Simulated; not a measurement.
# Ta₄N₃: geometry relaxation (part 2 of 2)

Ta₄N₃ (I4/mmm, 7 atoms in the cell); DFT PBEsol, scalar-relativistic, plane waves, PAW, no spin polarisation; cutoff 420 eV, 12×12×12 k-mesh, Gaussian smearing of 0.1 eV. The structure derives from a Materials Project entry.

Geometry of the input (Å; fractional positions):
```
-2.1786  2.1786  4.2733
2.1786  -2.1786  4.2733
2.1786  2.1786  -4.2733
Ta -0.0000  0.5000  0.5000
Ta 0.2611  0.2611  0.0000
Ta 0.5000  0.0000  0.5000
Ta 0.7389  0.7389  -0.0000
N  0.7500  0.2500  0.5000
N  0.0000  0.0000  0.0000
N  0.2500  0.7500  0.5000
```

## Output, continued
```
--- Forces (eV/Å), atoms counted from 1 ---
  atom   1  Ta     0.00000000     0.00000000     0.00000000
  atom   2  Ta     0.00000000     0.00000000     0.00100990
  atom   3  Ta     0.00000000     0.00000000     0.00000000
  atom   4  Ta     0.00000000    -0.00000000    -0.00100990
  atom   5  N      0.00000000    -0.00000000     0.00000000
  atom   6  N     -0.00000000     0.00000000     0.00000000
  atom   7  N      0.00000000     0.00000000     0.00000000
  max |Σ_I F_I| component: 4.34e-18 eV/Å
--- Stress (GPa, compression-positive) ---
       -0.035864       0.000000       0.000000
        0.000000      -0.035864       0.000000
        0.000000       0.000000      -0.019592
  P = ⅓ Tr σ = -0.0304 GPa (-0.304 kbar)
--- Band table (eV; the first three rows and the last of 163) ---
  k-point 0: bands = ["-48.0423", "-47.9949", "-47.4946", "-47.4580", "-14.9408", "-14.9408", "-14.8414", "-14.5782", "-14.5782", "-14.4335", "-14.3641", "-14.3641", "-14.2854", "-13.9826", "-13.6459", "-13.6459", "2.4947", "3.8516", "4.2074", "13.5272", "14.1933", "14.3143", "14.3143", "15.3365", "15.3365", "15.6808", "15.8962", "16.4667", "16.9281", "16.9281", "19.4892", "19.4892", "19.7834", "20.1215", "20.1215", "21.6422", "21.7096", "21.7096", "22.0081", "24.0476", "24.0920"]
  k-point 1: bands = ["-48.0405", "-47.9963", "-47.4936", "-47.4594", "-14.9685", "-14.9135", "-14.8219", "-14.6115", "-14.5712", "-14.5029", "-14.3400", "-14.3136", "-14.2661", "-13.9941", "-13.6701", "-13.6409", "2.6051", "3.9335", "4.2790", "13.3543", "13.8024", "14.2710", "14.3866", "15.0171", "15.2346", "15.6561", "15.9892", "16.4010", "16.5469", "17.0054", "19.4333", "19.5669", "19.6794", "20.0504", "20.4321", "21.7199", "21.7243", "22.1541", "22.2533", "23.8283", "24.4563"]
  k-point 2: bands = ["-48.0358", "-48.0002", "-47.4906", "-47.4631", "-15.0370", "-14.8418", "-14.7627", "-14.7016", "-14.6035", "-14.5519", "-14.2752", "-14.2718", "-14.2204", "-14.0279", "-13.7274", "-13.6257", "2.9170", "4.1622", "4.4804", "12.9258", "13.0834", "14.1377", "14.3225", "14.3760", "14.9150", "15.0887", "15.7500", "16.1447", "16.3107", "17.5713", "19.2989", "19.7176", "19.7968", "19.9736", "21.0809", "21.8043", "21.8288", "22.7496", "23.1092", "23.4359", "24.3612"]
  k-point 162: bands = ["-48.0378", "-47.9953", "-47.4989", "-47.4582", "-15.0304", "-15.0304", "-14.5380", "-14.5380", "-14.5275", "-14.4290", "-14.3656", "-14.2923", "-14.2923", "-14.2441", "-13.6613", "-13.6613", "3.3542", "3.5767", "3.6732", "12.7279", "14.3634", "14.8157", "14.8157", "15.8060", "15.8060", "15.8845", "16.3847", "16.3847", "16.6722", "16.7564", "16.7564", "16.9930", "17.9226", "21.6365", "21.6365", "22.2723", "23.2185", "23.5778", "23.5778", "23.7983", "24.0151"]
--- Relaxed structure (3 steps of the walk, 3 accepted, 1 SCFs on fresh bases) ---
  F+E_penalty+E_count = -40369.12615003 eV   max|allowed force component| = 1.010e-3 eV/Å   (the final SCF, on the basis selected at the relaxed cell)
  cell:  # Å, volume = 81.1155 Å³
    - [-2.1785721926394532, 2.1785721926394532, 4.272675981874437]
    - [2.1785721926394532, -2.1785721926394532, 4.272675981874437]
    - [2.1785721926394532, 2.1785721926394532, -4.272675981874437]
  atoms:
    - { symbol: Ta, position: [-4.4399211528519466e-37, 0.5, 0.5] }
    - { symbol: Ta, position: [0.2607537443825833, 0.2607537443825833, -5.394743504940457e-37] }
    - { symbol: Ta, position: [0.5, 2.0585273497213333e-36, 0.5] }
    - { symbol: Ta, position: [0.7392462556174164, 0.7392462556174164, 9.554256585852054e-36] }
    - { symbol: N, position: [0.7500000000000001, 0.24999999999999992, 0.5000000000000001] }
    - { symbol: N, position: [-1.4799737176173158e-36, 1.0273484223126866e-35, 8.79351050550955e-36] }
    - { symbol: N, position: [0.24999999999999992, 0.7500000000000001, 0.5000000000000001] }
```

## Trajectory as extended XYZ (Å, eV, eV/Å), 4 frames, from step=1 to step=4
```
7
Lattice="-2.1786 2.1786 4.2733 2.1786 -2.1786 4.2733 2.1786 2.1786 -4.2733" Properties=species:S:1:pos:R:3:forces:R:3 step=1 energy=-40369.12607 pressure_GPa=-0.09
Ta    2.1786    0.0000    0.0000    0.0000   0.0000   0.0000
Ta    0.0000    0.0000    2.2314    0.0000   0.0000  -0.0263
Ta    0.0000    2.1786    0.0000    0.0000   0.0000   0.0000
Ta    0.0000    0.0000    6.3152    0.0000   0.0000   0.0263
N     0.0000    2.1786    2.1367    0.0000   0.0000   0.0000
N     0.0000    0.0000    0.0000    0.0000   0.0000   0.0000
N     2.1786    0.0000    2.1367    0.0000   0.0000   0.0000
7
Lattice="-2.1784 2.1784 4.2730 2.1784 -2.1784 4.2730 2.1784 2.1784 -4.2730" Properties=species:S:1:pos:R:3:forces:R:3 step=2 energy=-40369.12619 pressure_GPa=-0.01
Ta    2.1784    0.0000    0.0000    0.0000   0.0000   0.0000
Ta    0.0000    0.0000    2.2294    0.0000   0.0000  -0.0088
Ta    0.0000    2.1784    0.0000    0.0000   0.0000   0.0000
Ta    0.0000    0.0000    6.3167    0.0000   0.0000   0.0088
N     0.0000    2.1784    2.1365    0.0000   0.0000   0.0000
N     0.0000    0.0000    0.0000    0.0000   0.0000   0.0000
N     2.1784    0.0000    2.1365    0.0000   0.0000   0.0000
7
Lattice="-2.1786 2.1786 4.2727 2.1786 -2.1786 4.2727 2.1786 2.1786 -4.2727" Properties=species:S:1:pos:R:3:forces:R:3 step=3 energy=-40369.12618 pressure_GPa=-0.03
Ta    2.1786    0.0000    0.0000    0.0000   0.0000   0.0000
Ta    0.0000    0.0000    2.2282    0.0000   0.0000   0.0010
Ta    0.0000    2.1786    0.0000    0.0000   0.0000   0.0000
Ta    0.0000    0.0000    6.3171    0.0000   0.0000  -0.0010
N     0.0000    2.1786    2.1363    0.0000   0.0000   0.0000
N     0.0000    0.0000    0.0000    0.0000   0.0000   0.0000
N     2.1786    0.0000    2.1363    0.0000   0.0000   0.0000
7
Lattice="-2.1786 2.1786 4.2727 2.1786 -2.1786 4.2727 2.1786 2.1786 -4.2727" Properties=species:S:1:pos:R:3:forces:R:3 step=4 energy=-40369.12615 pressure_GPa=-0.03
Ta    2.1786    0.0000    0.0000    0.0000   0.0000   0.0000
Ta    0.0000    0.0000    2.2282    0.0000   0.0000   0.0010
Ta    0.0000    2.1786    0.0000    0.0000   0.0000   0.0000
Ta    0.0000    0.0000    6.3171    0.0000   0.0000  -0.0010
N     0.0000    2.1786    2.1363    0.0000   0.0000   0.0000
N     0.0000    0.0000    0.0000    0.0000   0.0000   0.0000
N     2.1786    0.0000    2.1363    0.0000   0.0000   0.0000
```

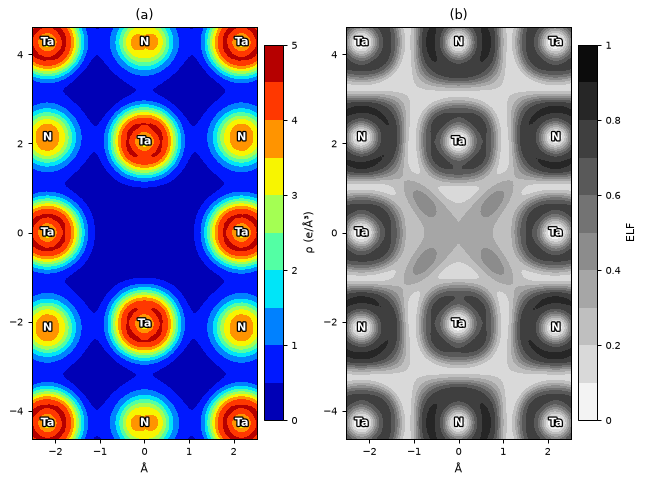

**Figure 1.** (a) valence pseudo-density; (b) electron localisation function on the (010) plane of the conventional cell. Ta–N (2.14 Å): ρ is about 0.63 e/Å³ halfway; the ELF peaks at about 0.80 in the valence shell of N, 0.6 Å from its nucleus, and drops to about 0.15 between the two atoms (no shared pair; the contact is polar). Ta–Ta (2.99 Å): the density is about 0.29 e/Å³ at the midpoint; the ELF is about 0.35 at the midpoint; no shared electron pair. Ta–N (2.18 Å): ρ is about 0.58 e/Å³ halfway; the ELF is about 0.20 at the midpoint; no shared pair; the contact is polar. Ta–N (2.23 Å): ρ at the midpoint is about 0.53 e/Å³; the ELF is about 0.20 at the midpoint; no shared pair; the contact is polar. Away from the nuclei the density in this plane falls to 0.16 e/Å³ at its lowest. The strong features right at Ta lie inside the PAW spheres (semicore, d or f shells) and say nothing about bonding. In a PAW calculation such maps are meaningful between the atoms, not at the nuclei.

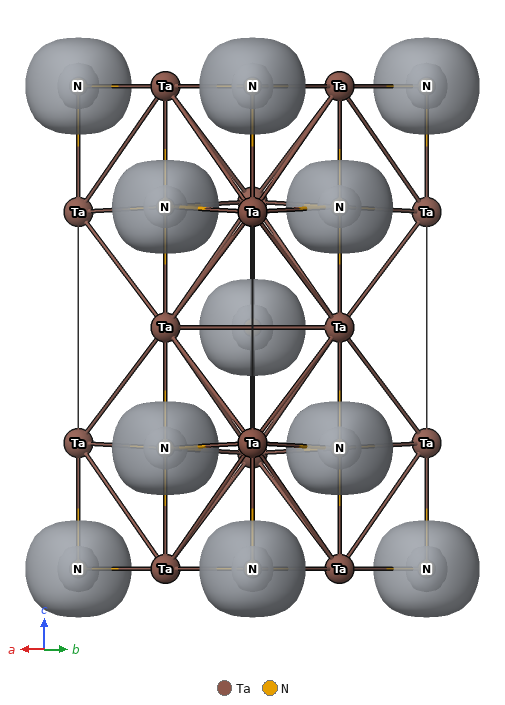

**Figure 2.** Isosurface of the ELF at 0.6 (grey), seen along [110]. Core shells and regions of very low density are left out. Sticks mark near contacts. The outline is the cell set on symmetry axes. Values along some short contacts: Ta–N (2.14 Å): the ELF peaks at about 0.80 in the valence shell of N, 0.6 Å from its nucleus, and drops to about 0.15 between the two atoms; no shared pair; the contact is polar. Ta–Ta (2.99 Å): the ELF is about 0.35 at the midpoint (no localised pair between them).

## Summary

```json
{"quantity": "outcome", "value": "converged"}
{"quantity": "space group (tolerance 0.01 Å)", "value": "I4/mmm (139)"}
{"quantity": "electrons treated", "value": "67"}
{"quantity": "free energy", "value": "−40369.1262 eV"}
{"quantity": "Fermi energy", "value": "20.729 eV"}
{"quantity": "gap on the k-point mesh", "value": "none (metallic)"}
{"quantity": "pressure", "value": "−0.03 GPa"}
{"quantity": "final volume", "value": "81.12 Å³"}
{"quantity": "largest force (length of the vector) at the end", "value": "0.001 eV/Å"}
{"quantity": "final cell", "value": "a = 5.268 Å, b = 5.268 Å, c = 5.268 Å, α = 131.14°, β = 131.14°, γ = 71.59°"}
{"quantity": "hardware", "value": "2 threads of AMD EPYC (Zen 5), 16 GiB of memory available, shared host"}
{"quantity": "wall time", "value": "18 s (CPU time 35 s)"}
{"quantity": "peak memory", "value": "0.72 GiB"}
```

## Notes

Spin–orbit coupling is left out, which matters for Ta. The cell holds an odd number of electrons but the run has no spin polarisation.
